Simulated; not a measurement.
## Single-point calculation of GaN

System: GaN (F-43m, 2 atoms in the cell).
Method: DFT PBE, scalar-relativistic, plane waves, PAW, no spin polarisation.

The structure derives from a Materials Project entry.

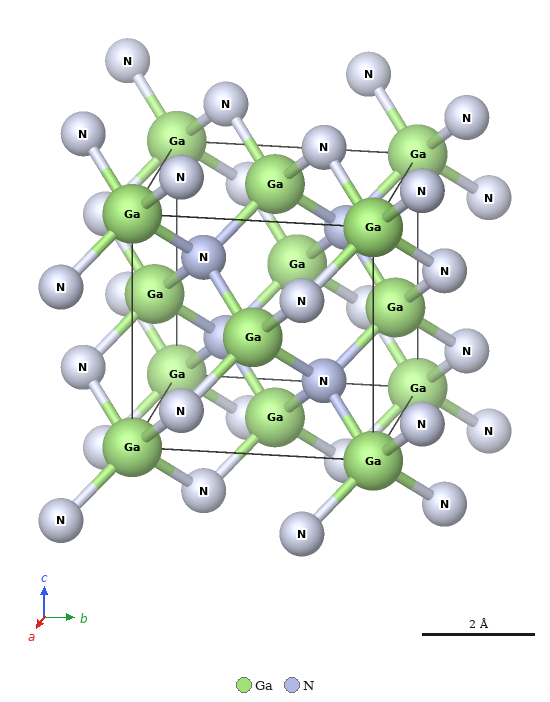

The structure as given in the input (ball-and-stick view of the cell 4 times as large as that of the calculation, set on its symmetry axes, seen at an oblique angle; neighbours outside the cell are drawn fainter).

Results in brief:

| quantity | value |
| --- | --- |
| outcome | converged |
| space group (tolerance 0.01 Å) | F-43m (216) |
| electrons treated | 18 |
| free energy | −4167.7866 eV |
| Fermi energy | 11.777 eV |
| gap on the k-point mesh | 2.14 eV |
| pressure | 19.98 GPa |
| largest force (length of the vector) | under 0.001 eV/Å |
| hardware | 1 thread of Arm Neoverse V1, 24 GiB of memory available, shared host |
| wall time | 1.5 s |
| peak memory | 0.28 GiB |

Notes:

The cell is under a pressure of 20.0 GPa at this level, so it is not at its volume of zero pressure.

Input file:
```yaml
crystal:
  lattice:
    - [0.0, 2.2038556125, 2.2038556125]
    - [2.2038556125, 0.0, 2.2038556125]
    - [2.2038556125, 2.2038556125, 0.0]
  atoms:
    - { symbol: Ga, position: [0.0, 0.0, 0.0] }
    - { symbol: "N", position: [0.75, 0.75, 0.75] }
basis:
  ecutwfc: 420
kpoints:
  mp_grid: { grid: [10, 10, 10] }
hamiltonian:
  xc: pbe
scf:
  occupations: { method: gaussian, width: 0.02 }
output:
  forces: true
  stress: true
  eigenvalues: true
```

Run as:
```bash
dft run input.yaml --threads 1 --pin off --max-ram 2560MiB --backend cpu --events-out ev --progress --plain --runs-dir out
```

Output:
```
Engine: dft, aarch64-unknown-linux-gnu
Pseudopotentials: kind: paw
Pseudopotential: Ga, paw, valence charge 13, recommended cutoff 420 eV (normal), Ga.paw
Pseudopotential: N, paw, valence charge 5, recommended cutoff 420 eV (normal), N.paw
Functional definition: PBE
  parameter kappa = 0.804
  parameter beta = 0.06672455060314922
  exchange = pbe_x(kappa = kappa, mu = beta*pi^2/3)
  correlation = pbe_c(beta = beta)
Crystal: 2 atoms, lattice volume = 21.408 Å³
Basis set: ecut = 420 eV, 411 PW (Γ), exchange–correlation on 48×48×48 points (8 copies of the dense FFT grid, shifted against one another)
Bands: 13, of which v1, the nominal top of the filled ones, is band 9 counted from 1 (8 counted from 0)
Symmetry: 24 space group operations
Space group: F-43m (ITA 216), of the structure as read, at distance tolerance 2.8e-5 Å
k-points: 47 of 1000 (time reversal used)
Non-local potential: Ga, projectors of the file, l = 0: 2, l = 1: 2, l = 2: 3, l = 3: 1
Non-local potential: N, projectors of the file, l = 0: 2, l = 1: 2, l = 2: 1
PAW form: soft (Blöchl's): semilocal exchange-correlation on the pseudo side does not see the compensation charge
PAW one-centre angular grid: Ga, 590 points (default); XC on 64 Gauss nodes
PAW one-centre angular grid: N, 110 points (default); XC on 64 Gauss nodes
Initial density: superposition of atomic densities (neutral atoms: chi_scale 0, normalization atom), corrected by the library's trained network
Initial wavefunctions: pseudopotential atomic-orbital guess
Functional: x = pbe(κ = 0.804, μ = 0.2195149727645171), c = pbe(β = 0.06672455060314922)
SCF iter   1: F=—  HF=-4167.786272 eV  |F-HF|=—  |Δ(HF+E_count)|=         —  Δρ=8.15e-4  dr2=5.95e-5  ethr=1.77e-3  ⟨swp⟩=5.2  Hψ=3318  notcnv=0
preconditioner: auto → none  [insulator: Δε(μ)=2.144 eV  Ē_g=19.285 eV  σ=0.020 eV  W_gap=1.00  n_scr=8 (ndim 8)  ℏωp=34.0 eV  f_vac=0.000  D(μ)=0.00/eV (n_scr^D=0)  ε∞_Penn≈4.1]
SCF iter   2: F=—  HF=-4167.786579 eV  |F-HF|=—  |Δ(HF+E_count)|=   3.07e-4  Δρ=3.74e-4  dr2=1.12e-5  ethr=3.31e-7  ⟨swp⟩=2.3  Hψ=1470  notcnv=0
SCF iter   3: F=—  HF=-4167.786625 eV  |F-HF|=—  |Δ(HF+E_count)|=   4.55e-5  Δρ=1.53e-4  dr2=2.14e-6  ethr=6.22e-8  ⟨swp⟩=2.0  Hψ=1001  notcnv=0
SCF iter   4: F=—  HF=-4167.786634 eV  |F-HF|=—  |Δ(HF+E_count)|=   9.79e-6  Δρ=2.34e-5  dr2=8.36e-8  ethr=1.19e-8  ⟨swp⟩=2.0  Hψ=1034  notcnv=0
iter 5 did not close the SCF: its close was put off for the readings that it lacked (scf_convergence_deferred on its scf_iter line)
SCF iter   5: F=-4167.786634 eV  HF=-4167.786634 eV  |F-HF|=1.91e-9  |Δ(HF+E_count)|=   2.64e-8  Δρ=9.98e-6  dr2=7.52e-9  ethr=4.64e-10  ⟨swp⟩=2.0  Hψ=1031  notcnv=0
SCF iter   6: F=-4167.786634 eV  HF=-4167.786634 eV  |F-HF|=1.00e-11  |Δ(HF+E_count)|=   2.54e-9  Δρ=3.69e-7  dr2=1.32e-11  ethr=4.18e-11  ⟨swp⟩=2.0  Hψ=1890  notcnv=0
SCF 1 converged in 6 iterations: F = -4167.786634 eV  dr2 = 1.32e-11
  greatest PAW one-centre occupation: 0.995 electrons in one spin orbital (limit 2), on the Ga atom at site 0 (counted from 0), in its partial waves of l = 2
SCF converged after 6 iterations
Free energy (F): -4167.786634 eV
Harris-Foulkes:  -4167.786634 eV  (|F-HF|=1.00e-11)
Internal energy: -4167.786634 eV  (E = F + TS)
E sigma→0 (E₀):  -4167.786634 eV
Fermi energy:    11.776849 eV
--- Per-component energies (eV) ---
  E_band       = 11.028077
  E_kinetic    = 250.031585
  E_local      = -1897.070330  (includes V_loc(G=0)·N_el)
  E_nonlocal   = 474.516913
  E_hartree    = 877.824065
  E_xc         = -129.882028
  E_vxc        = -135.572126  (∫ρ·V_xc dr)
  E_paw        = -2120.012656  (= ΣΔE_a)
  E_vpaw       = -436.525947  (= ΣTr[D̂ρ^β])
  E_aug_tail   = 0.000011  (compensation charges beyond the density's cutoff)
  E_ewald      = -1623.194193
  E_smearing   = -0.000000  (= −TS)
  E_closure    = 0.000000  (closes the sum)
  Σ components = -4167.786634   (vs F -4167.786634, Δ=0.00e0)
--- Forces (eV/Å), atoms counted from 1 ---
  atom   1  Ga    -0.00000000     0.00000000     0.00000000
  atom   2  N      0.00000000    -0.00000000    -0.00000000
  max |Σ_I F_I| component: 1.85e-17 eV/Å
--- Stress (GPa, compression-positive) ---
       19.977461      -0.000000      -0.000000
        0.000000      19.977461       0.000000
       -0.000000       0.000000      19.977461
  P = ⅓ Tr σ = 19.9775 GPa (199.775 kbar)
--- Band table (eV; the first three rows and the last of 47) ---
  k-point 0: bands = ["-5.8204", "-2.8660", "-2.8660", "-2.8660", "-2.4759", "-2.4759", "10.7050", "10.7050", "10.7050", "12.8484", "21.4392", "21.4392", "21.4392"]
  k-point 1: bands = ["-5.6963", "-2.8496", "-2.8496", "-2.8309", "-2.4777", "-2.4777", "9.6248", "10.5889", "10.5889", "13.6608", "20.9384", "21.6155", "21.6155"]
  k-point 2: bands = ["-5.3765", "-2.8116", "-2.8116", "-2.6772", "-2.4765", "-2.4765", "7.7301", "10.3035", "10.3035", "14.7568", "20.1403", "21.8864", "21.8864"]
  k-point 46: bands = ["-4.4949", "-2.7066", "-2.6388", "-2.4816", "-2.4456", "-0.4684", "4.6887", "6.8106", "6.8222", "16.6557", "19.5356", "21.9632", "22.2151"]
```

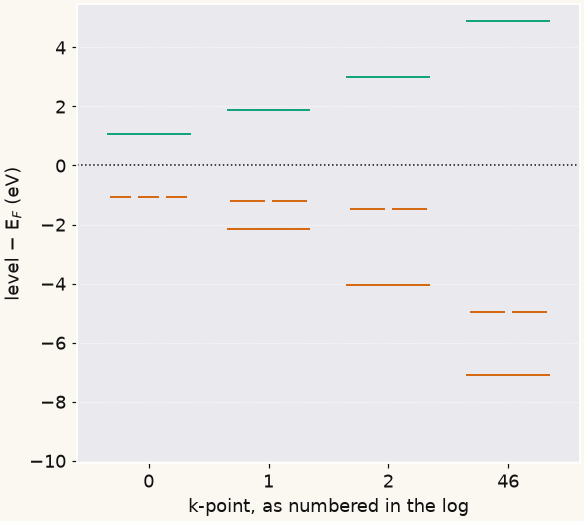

Kohn–Sham levels near the Fermi level (dotted) at the few k-points that the log prints; levels within 0.02 eV of each other stand side by side. Among these points the highest filled and lowest empty levels are 2.14 eV apart, which is the gap on the mesh.
